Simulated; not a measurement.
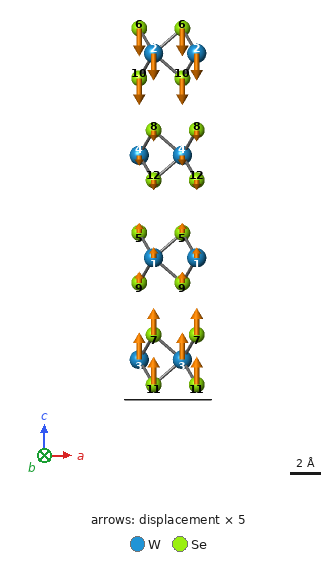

A relaxation of crystalline WSe2 (set up in P-3m1). The starting structure is drawn; orange arrows show the displacements, magnified 5 times.

Style: ball-and-stick. Shown: the 2 × 2 repeat of the cell, outlined in the plane, without the vacuum, along the b axis.

Case: the database's cell, atoms relaxed.

All numbers below come from an electronic-structure code, DFT PBEsol, scalar-relativistic, plane waves, PAW.

Input
```yaml
crystal:
  lattice:
    - [3.3178488582, 0.0, 0.0]
    - [-1.6589244291, 2.8733413971, 0.0]
    - [0.0, 0.0, 36.41830731]
  atoms:
    - { symbol: W, position: [0.66666667, 0.33333333, 0.90611047] }
    - { symbol: W, position: [0.66666667, 0.33333333, 0.280468] }
    - { symbol: W, position: [0.33333333, 0.66666667, 0.719532] }
    - { symbol: W, position: [0.33333333, 0.66666667, 0.09388953] }
    - { symbol: Se, position: [0.33333333, 0.66666667, 0.95178674] }
    - { symbol: Se, position: [0.33333333, 0.66666667, 0.32610682] }
    - { symbol: Se, position: [0.66666667, 0.33333333, 0.76520455] }
    - { symbol: Se, position: [0.66666667, 0.33333333, 0.1395502] }
    - { symbol: Se, position: [0.33333333, 0.66666667, 0.8604498] }
    - { symbol: Se, position: [0.33333333, 0.66666667, 0.23479545] }
    - { symbol: Se, position: [0.66666667, 0.33333333, 0.67389318] }
    - { symbol: Se, position: [0.66666667, 0.33333333, 0.04821326] }
basis:
  ecutwfc: 420
kpoints:
  mp_grid: { grid: [12, 12, 1] }
hamiltonian:
  xc: pbesol
scf:
  occupations: { method: gaussian, width: 0.02 }
output:
  forces: true
  stress: true
  eigenvalues: true
  write_density: true
  write_potential: true
  elf: true
  volumetric_format: npy
relax:
  adjacent_minimum: "off"
  f_tol: 0.01
  max_steps: 40
```

Command:
```bash
dft run input.yaml --threads 2 --pin off --max-ram 5120MiB --backend cpu --events-out ev --progress --plain --runs-dir out
```

Question: Describe the change and its energy.

Answer: The largest moves relative to the structure's centre, 0.37 Å, are those of Se6 and Se11. Se6 goes along the normal (−c). By element the largest moves are Se 0.37 Å, W 0.37 Å. The cell stays as it was. Some distances before and after: W1–Se5 2.537 → 2.532 Å. The space group stays P-3m1 (No. 164). The energy falls by 1.4 meV per atom in 5 geometry steps. The largest force component goes from 0.13 to 0.0068 eV/Å.

Limits of the set-up: without a dispersion correction the spacing of layers or molecules that only dispersion holds together is unreliable.

Cost: the PBEsol relaxation behind this (12 atoms in its input) took 2.6 min on 2 threads of virtual AMD Turin (Zen 5), with a peak memory of 1.1 GiB. The host was shared, so the time is rough. The program was a development build.
